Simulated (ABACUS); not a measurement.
## Run report: WS$_{2}$, single-point calculation at one volume of an equation of state (part 2 of 2)

Continued. System: WS$_{2}$ (P6₃/mmc, 6 atoms in the cell). Method: Kohn-Sham DFT of a periodic cell, r2SCAN, SG15 ONCV 1.2 PBE, no spin polarisation (ABACUS 3.10.1); cutoff 1170.09 eV, 6×6×2 k-mesh, fermi-dirac of 0.05 eV. The structure derives from an entry of the Crystallography Open Database. It belongs to a series of runs on one base structure; here: volume scaled by 0.98.

What the program printed, continued:
```
----------------------------------------------------------

 PW ALGORITHM --------------- ION=   1  ELEC=   8--------------------------------

 Density error is 9.51096961935e-09
                          Error Threshold = 1.98208424754e-10
----------------------------------------------------------
     Energy           Rydberg                 eV
----------------------------------------------------------
 E_KohnSham     -1167.8460148812     -15889.3601889777
 E_KS(sigma->0) -1167.8460148399     -15889.3601884146
 E_Harris       -1167.8493673830     -15889.4058021041
 E_band         -43.6180120852       -593.4534997915
 E_one_elec     -948.7800691558      -12908.8150893533
 E_Hartree      522.5206986755       7109.2588249283
 E_xc           -101.4872442775      -1380.8047964922
 E_Ewald        -640.0994000407      -8708.9991269343
 E_entropy(-TS) -0.0000000828        -0.0000011262
 E_descf        0.0000000000         0.0000000000
 E_exx          0.0000000000         0.0000000000
 E_Fermi        1.1467913174         15.6028963342
----------------------------------------------------------

 charge density convergence is achieved
 final etot is -15889.360189 eV
 EFERMI = 15.602896334 eV

 STATE ENERGY(eV) AND OCCUPATIONS    NSPIN == 1
 1/4 kpoint (Cartesian) = 0.0000 0.0000 0.0000 (9699 pws)
       1       -61.3929      0.0277778
       2       -61.3929      0.0277778
       3       -25.3433      0.0277778
       4       -25.3433      0.0277778
       5       -25.1690      0.0277778
       6       -25.1690      0.0277778
       7       -25.1690      0.0277778
       8       -25.1690      0.0277778
       9       -12.8630      0.0277778
      10       -12.8630      0.0277778
      11       -12.8499      0.0277778
      12       -12.8499      0.0277778
      13       -12.8499      0.0277778
      14       -12.8499      0.0277778
      15       -12.8331      0.0277778
      16       -12.8331      0.0277778
      17       -12.7855      0.0277778
      18       -12.7855      0.0277778
      19       -12.7855      0.0277778
      20       -12.7855      0.0277778
      21       -12.7662      0.0277778
      22       -12.7662      0.0277778
      23       -1.25589      0.0277778
      24       -1.05411      0.0277778
      25       0.345401      0.0277778
      26       0.724136      0.0277778
      27        7.31495      0.0277778
      28        8.29015      0.0277778
      29        11.2577      0.0277778
      30        11.3532      0.0277778
      31        11.3532      0.0277778
      32        11.3657      0.0277778
      33        11.3657      0.0277778
      34        12.6366      0.0277778
      35        12.6366      0.0277778
      36        12.6810      0.0277778
      37        12.6810      0.0277778
      38        13.4681      0.0277778
      39        13.9263      0.0277778
      40        15.0860      0.0277769
      41        17.4768    1.46972e-18
      42        17.4768    1.46971e-18
      43        17.4912    1.10270e-18
      44        17.4912    1.10269e-18
      45        17.5936    1.42170e-19
      46        17.5936    1.42170e-19
      47        17.7529    5.87559e-21
      48        17.7529    5.87558e-21

 2/4 kpoint (Cartesian) = -0.052765 0.030464 0.0000 (9707 pws)
       1       -61.3879       0.166667
       2       -61.3879       0.166667
       3       -25.3261       0.166667
       4       -25.3260       0.166667
       5       -25.2611       0.166667
       6       -25.2611       0.166667
       7       -25.1904       0.166667
       8       -25.1904       0.166667
       9       -12.8590       0.166667
      10       -12.8590       0.166667
      11       -12.8504       0.166667
      12       -12.8504       0.166667
      13       -12.8479       0.166667
      14       -12.8479       0.166667
      15       -12.8376       0.166667
      16       -12.8376       0.166667
      17       -12.7877       0.166667
      18       -12.7877       0.166667
      19       -12.7860       0.166667
      20       -12.7860       0.166667
      21       -12.7643       0.166667
      22       -12.7643       0.166667
      23      -0.795568       0.166667
      24      -0.596781       0.166667
      25       0.538204       0.166667
      26       0.871881       0.166667
      27        7.84136       0.166667
      28        8.79693       0.166667
      29        10.3609       0.166667
      30        10.4163       0.166667
      31        10.5590       0.166667
      32        11.3931       0.166667
      33        11.7897       0.166667
      34        11.8225       0.166667
      35        12.0031       0.166667
      36        12.0601       0.166667
      37        12.6759       0.166667
      38        13.5605       0.166667
      39        13.8368       0.166667
      40        14.2448       0.166667
      41        16.7989    6.81417e-12
      42        17.2064    1.96668e-15
      43        17.3424    1.29511e-16
      44        17.4095    3.38926e-17
      45        17.4394    1.86439e-17
      46        17.6305    4.07436e-19
      47        18.1430    1.44237e-23
      48        18.2626    1.31778e-24

 3/4 kpoint (Cartesian) = -0.10553 0.060928 0.0000 (9763 pws)
       1       -61.3779       0.166667
       2       -61.3779       0.166667
       3       -25.4411       0.166667
       4       -25.4411       0.166667
       5       -25.2915       0.166667
       6       -25.2914       0.166667
       7       -25.2328       0.166667
       8       -25.2328       0.166667
       9       -12.8517       0.166667
      10       -12.8517       0.166667
      11       -12.8510       0.166667
      12       -12.8510       0.166667
      13       -12.8465       0.166667
      14       -12.8465       0.166667
      15       -12.8440       0.166667
      16       -12.8440       0.166667
      17       -12.7922       0.166667
      18       -12.7922       0.166667
      19       -12.7868       0.166667
      20       -12.7868       0.166667
      21       -12.7605       0.166667
      22       -12.7605       0.166667
      23       0.293992       0.166667
      24       0.458734       0.166667
      25       0.988525       0.166667
      26        1.19727       0.166667
      27        8.19439       0.166667
      28        8.51553       0.166667
      29        9.42368       0.166667
      30        9.44576       0.166667
      31        9.81768       0.166667
      32        10.0775       0.166667
      33        11.0963       0.166667
      34        11.1649       0.166667
      35        12.1666       0.166667
      36        12.6371       0.166667
      37        12.7158       0.166667
      38        12.7437       0.166667
      39        13.0393       0.166667
      40        13.2878       0.166667
      41        16.8493    2.48791e-12
      42        16.9905    1.47686e-13
      43        17.1328    8.58119e-15
      44        17.5828    1.05863e-18
      45        18.0507    9.13030e-23
      46        18.8085    2.38939e-29
      47        18.9354    1.88670e-30
      48        19.2602    2.85075e-33

 4/4 kpoint (Cartesian) = 0.15830 0.27418 0.0000 (9808 pws)
       1       -61.3729      0.0833333
       2       -61.3729      0.0833333
       3       -25.5292      0.0833333
       4       -25.5292      0.0833333
       5       -25.2741      0.0833333
       6       -25.2741      0.0833333
       7       -25.2539      0.0833333
       8       -25.2539      0.0833333
       9       -12.8523      0.0833333
      10       -12.8523      0.0833333
      11       -12.8510      0.0833333
      12       -12.8510      0.0833333
      13       -12.8470      0.0833333
      14       -12.8470      0.0833333
      15       -12.8421      0.0833333
      16       -12.8421      0.0833333
      17       -12.7943      0.0833333
      18       -12.7943      0.0833333
      19       -12.7872      0.0833333
      20       -12.7872      0.0833333
      21       -12.7586      0.0833333
      22       -12.7586      0.0833333
      23        1.00221      0.0833333
      24        1.09193      0.0833333
      25        1.27804      0.0833333
      26        1.36028      0.0833333
      27        7.53755      0.0833333
      28        7.79077      0.0833333
      29        8.88091      0.0833333
      30        9.08843      0.0833333
      31        9.44758      0.0833333
      32        10.0689      0.0833333
      33        10.7368      0.0833333
      34        10.8087      0.0833333
      35        12.0672      0.0833333
      36        12.2474      0.0833333
      37        12.9860      0.0833333
      38        13.1583      0.0833333
      39        13.3707      0.0833333
      40        13.5262      0.0833333
      41        17.2638    3.12091e-16
      42        17.3042    1.39011e-16
      43        17.6636    1.05182e-19
      44        17.8899    1.13782e-21
      45        18.4725    9.89840e-27
      46        19.1454    1.41674e-32
      47        19.3081    5.46946e-34
      48        19.5777    2.49173e-36

------------------------------------------------------------------------------------------
 TOTAL-FORCE (eV/Angstrom)
------------------------------------------------------------------------------------------
                        W1         0.0000000000         0.0000000000         0.0000000000
                        W2         0.0000000000         0.0000000000         0.0000000000
                        S1         0.0000000000         0.0000000000        -0.0848721337
                        S2         0.0000000000         0.0000000000        -0.0848721337
                        S3         0.0000000000         0.0000000000         0.0848721337
                        S4         0.0000000000         0.0000000000         0.0848721337
------------------------------------------------------------------------------------------

----------------------------------------------------------------
 TOTAL-STRESS (KBAR)
----------------------------------------------------------------
         0.3691358006         0.0000000007         0.0000000000
         0.0000000007         0.3691357983        -0.0000000000
        -0.0000000000        -0.0000000000        10.1171383262
----------------------------------------------------------------
 TOTAL-PRESSURE: 3.618470 KBAR

 --------------------------------------------
 !FINAL_ETOT_IS -15889.3601889777291944 eV
 --------------------------------------------
```

Standard output:
```
ABACUS v3.10.1

               Atomic-orbital Based Ab-initio Computation at UStc

 dft_functional readin is: MGGA_X_R2SCAN+MGGA_C_R2SCAN
 dft_functional in pseudopot file is: PBE
 Please make sure this is what you need
 dft_functional readin is: MGGA_X_R2SCAN+MGGA_C_R2SCAN
 dft_functional in pseudopot file is: PBE
 Please make sure this is what you need

%%%%%%%%%%%%%%%%%%%%%%%%%%%%%%%%%%%%%%%%%%%%%%%%%%%%%%%%%%%%%%%%%%%%%%%%%%%%%%%%%%%%%%%%%%%%%%%%%%%%%%%%%
 Warning: the number of valence electrons in pseudopotential > 6 for W: [Xe] 4f14 5d4 6s2
 Pseudopotentials with additional electrons can yield (more) accurate outcomes, but may be less efficient.
 If you're confident that your chosen pseudopotential is appropriate, you can safely ignore this warning.
%%%%%%%%%%%%%%%%%%%%%%%%%%%%%%%%%%%%%%%%%%%%%%%%%%%%%%%%%%%%%%%%%%%%%%%%%%%%%%%%%%%%%%%%%%%%%%%%%%%%%%%%%

 UNIFORM GRID DIM        : 36 * 36 * 144
 UNIFORM GRID DIM(BIG)   : 36 * 36 * 144
func,idMGGA_X_R2SCAN 497
func,idMGGA_C_R2SCAN 498
 ---------------------------------------------------------
 Self-consistent calculations for electrons
 ---------------------------------------------------------
 SPIN    KPOINTS         PROCESSORS  THREADS
 1       14              4           4
 ---------------------------------------------------------
 Use plane wave basis
 ---------------------------------------------------------
 ELEMENT NATOM       XC
 W       2
 S       4
 ---------------------------------------------------------
 Initial plane wave basis and FFT box
 ---------------------------------------------------------
 -------------------------------------------
 SELF-CONSISTENT :
 -------------------------------------------
 START CHARGE      : atomic
 ITER       ETOT/eV          EDIFF/eV         DRHO         DKIN
 DA1     -1.58858395e+04   0.00000000e+00   1.5343e-01   5.1797e-01
 DA2     -1.58881561e+04  -2.31658715e+00   8.8799e-02   3.0781e-01
 DA3     -1.58891400e+04  -9.83943353e-01   4.5302e-02   1.2141e-01
 DA4     -1.58893518e+04  -2.11722605e-01   1.1826e-03   1.2464e-02
 DA5     -1.58893600e+04  -8.19055926e-03   4.0885e-05   4.2287e-03
 DA6     -1.58893602e+04  -2.23517147e-04   1.6531e-06   9.0495e-04
 DA7     -1.58893602e+04  -1.07210807e-05   1.5857e-07   4.2016e-05
 DA8     -1.58893602e+04  -5.18427915e-07   9.5110e-09   3.5745e-05
----------------------------------------------------------------
 TOTAL-STRESS (KBAR)
----------------------------------------------------------------
         0.3691358006         0.0000000007         0.0000000000
         0.0000000007         0.3691357983        -0.0000000000
        -0.0000000000        -0.0000000000        10.1171383262
----------------------------------------------------------------
 TOTAL-PRESSURE: 3.618470 KBAR
```

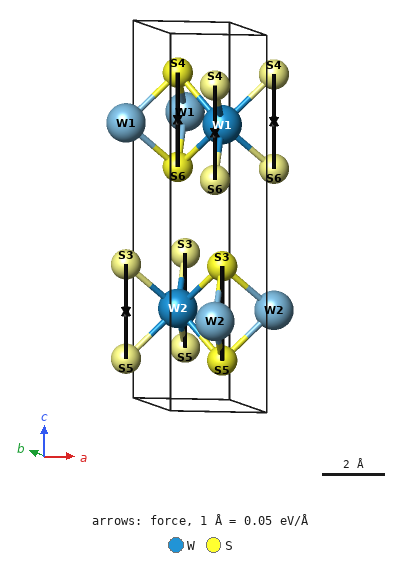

Figure 1. Forces on the atoms as black arrows (ball-and-stick view of the cell of the calculation, seen slightly off an axis; neighbours outside the cell are drawn fainter; atoms are numbered from 1 in the order of the input). The largest act on all 4 S atoms (0.08 eV/Å). The geometry is not a stationary point of this energy.

This output came from the following input.

Input file:
```python
"""ABACUS run from a structure file: ASE reads it, the script writes STRU, KPT and INPUT."""
import re
import subprocess
from ase.io import read
from ase.units import Bohr

atoms = read("WS2.cif")
atoms = atoms[(-atoms.numbers).argsort(kind="stable")]  # ABACUS lists atoms element by element
pseudo = {'W': 'W_ONCV_PBE-1.2.upf', 'S': 'S_ONCV_PBE-1.2.upf'}
orbital = {}
magmoms = None
kmesh = [6, 6, 2]
params = {
    'suffix': 'WS2',
    'calculation': 'scf',
    'basis_type': 'pw',
    'pseudo_dir': './',
    'symmetry': 1,
    'dft_functional': 'MGGA_X_R2SCAN+MGGA_C_R2SCAN',
    'ecutwfc': 86,
    'pseudo_rcut': 7,
    'nspin': 1,
    'nbands': 48,
    'ks_solver': 'dav',
    'smearing_method': 'fd',
    'smearing_sigma': 0.00367493,
    'scf_thr': 1e-08,
    'scf_nmax': 100,
    'mixing_type': 'broyden',
    'mixing_beta': 0.7,
    'cal_force': 1,
    'cal_stress': 1,
    'mixing_tau': 1,
    'kpar': 4,
}

symbols = atoms.get_chemical_symbols()
elements = list(dict.fromkeys(symbols))
lines = ["ATOMIC_SPECIES"] + [f"{e} {atoms.get_masses()[symbols.index(e)]:.4f} {pseudo[e]}" for e in elements]
if orbital:
    lines += ["", "NUMERICAL_ORBITAL"] + [orbital[e] for e in elements]
lines += ["", "LATTICE_CONSTANT", f"{1 / Bohr:.10f}", "", "LATTICE_VECTORS"]
lines += [" ".join(f"{x:.10f}" for x in v) for v in atoms.cell]
lines += ["", "ATOMIC_POSITIONS", "Direct"]
for e in elements:
    lines += ["", e, "0.0", str(symbols.count(e))]
    for i, p in enumerate(atoms.get_scaled_positions(wrap=False)):
        if symbols[i] == e:
            mag = "" if magmoms is None else " mag " + " ".join(str(x) for x in (magmoms[i] if isinstance(magmoms[i], list) else [magmoms[i]]))
            lines.append(" ".join(f"{x:.10f}" for x in p) + " 1 1 1" + mag)
open("STRU", "w").write("\n".join(lines) + "\n")
open("KPT", "w").write("K_POINTS\n0\nGamma\n%d %d %d 0 0 0\n" % tuple(kmesh))
open("INPUT", "w").write("INPUT_PARAMETERS\n" + "".join(f"{k:<20s}{v}\n" for k, v in params.items()))

done = subprocess.run(['mpirun', '-np', '4', 'abacus'])
if done.returncode:
    raise SystemExit(done.returncode)
log = open("OUT.WS2/running_scf.log").read()
print("final energy (eV):", re.findall(r"FINAL_ETOT_IS (\S+)", log))
```

File WS2.cif:
```
data_WS2
_cell_length_a 3.15865707
_cell_length_b 3.15865708
_cell_length_c 12.41610485
_cell_angle_alpha 90.00000000
_cell_angle_beta 90.00000000
_cell_angle_gamma 120.00000000
_space_group_name_H-M_alt 'P1'
_space_group_name_Hall 'P 1'
_space_group_IT_number 1
loop_
_space_group_symop_operation_xyz
'x,y,z'
loop_
_atom_site_label
_atom_site_type_symbol
_atom_site_symmetry_multiplicity
_atom_site_Wyckoff_symbol
_atom_site_fract_x
_atom_site_fract_y
_atom_site_fract_z
_atom_site_occupancy
W1 W 1 a 0.6666666667 0.3333333333 0.7500000000 1
W2 W 1 a 0.3333333333 0.6666666667 0.2500000000 1
S1 S 1 a 0.6666666667 0.3333333333 0.3750000000 1
S2 S 1 a 0.3333333333 0.6666666667 0.8750000000 1
S3 S 1 a 0.6666666667 0.3333333333 0.1250000000 1
S4 S 1 a 0.3333333333 0.6666666667 0.6250000000 1
```

File INPUT:
```
INPUT_PARAMETERS
suffix              WS2
calculation         scf
basis_type          pw
pseudo_dir          ./
symmetry            1
dft_functional      MGGA_X_R2SCAN+MGGA_C_R2SCAN
ecutwfc             86
pseudo_rcut         7
nspin               1
nbands              48
ks_solver           dav
smearing_method     fd
smearing_sigma      0.00367493
scf_thr             1e-08
scf_nmax            100
mixing_type         broyden
mixing_beta         0.7
cal_force           1
cal_stress          1
mixing_tau          1
kpar                4
```

File STRU:
```
ATOMIC_SPECIES
W 183.8400 W_ONCV_PBE-1.2.upf
S 32.0600 S_ONCV_PBE-1.2.upf

LATTICE_CONSTANT
1.8897261258

LATTICE_VECTORS
3.1586570700 0.0000000000 0.0000000000
-1.5793285400 2.7354772731 0.0000000000
0.0000000000 0.0000000000 12.4161048500

ATOMIC_POSITIONS
Direct

W
0.0
2
0.6666666667 0.3333333333 0.7500000000 1 1 1
0.3333333333 0.6666666667 0.2500000000 1 1 1

S
0.0
4
0.6666666667 0.3333333333 0.3750000000 1 1 1
0.3333333333 0.6666666667 0.8750000000 1 1 1
0.6666666667 0.3333333333 0.1250000000 1 1 1
0.3333333333 0.6666666667 0.6250000000 1 1 1
```

File KPT:
```
K_POINTS
0
Gamma
6 6 2 0 0 0
```

Command:
```bash
OMP_NUM_THREADS=1 python run_abacus.py > log
```

Results in brief:

```csv
quantity,value
outcome,converged
space group (tolerance 0.01 Å),P6₃/mmc (194)
electrons treated,80
free energy,−15889.3602 eV
Fermi energy,15.603 eV
gap on the k-point mesh,1.13 eV
pressure,0.36 GPa
largest force (length of the vector),0.085 eV/Å
hardware,"4 threads of AMD EPYC (Zen 5), 32 GiB of memory available, shared host"
```

Spin–orbit coupling is left out, which matters for W.
